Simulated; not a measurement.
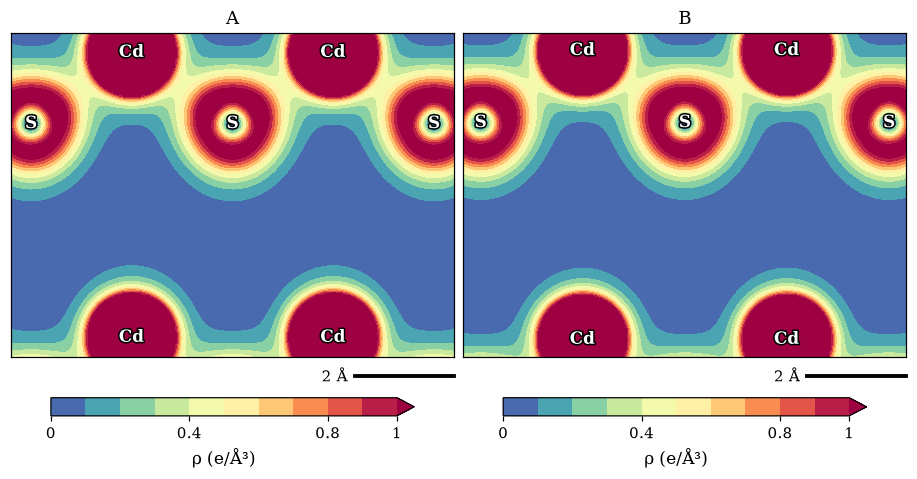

CdS. The valence pseudo-density of two cells that differ in size, on the (101̄) plane of each (indices in the axes of the calculation cell), at one length scale and on one colour scale: B has 24.8 Å³ an atom and A 23.8.

Computed with Kohn-Sham DFT of a periodic cell, revPBE with D3(BJ), built-in PAW.

In a PAW calculation such maps are meaningful between the atoms, not at the nuclei.

> What changes from the larger cell to the smaller?

From the larger cell to the smaller, the shortest Cd–S contact goes from 2.53 to 2.49 Å, and the density at its midpoint from 0.42 to 0.45 e/Å³; the pressure goes from 0.1 to 2.7 GPa; the Kohn–Sham gap goes from 1.3 eV to 1.4 eV.

Cost: two timed runs behind this (revPBE+D3(BJ) single point; inputs of 2 atoms) took 1.1 s of wall time each, on 2 threads of AMD EPYC 7B13 (Zen 3). The hosts were shared with other jobs. The program was a development build.
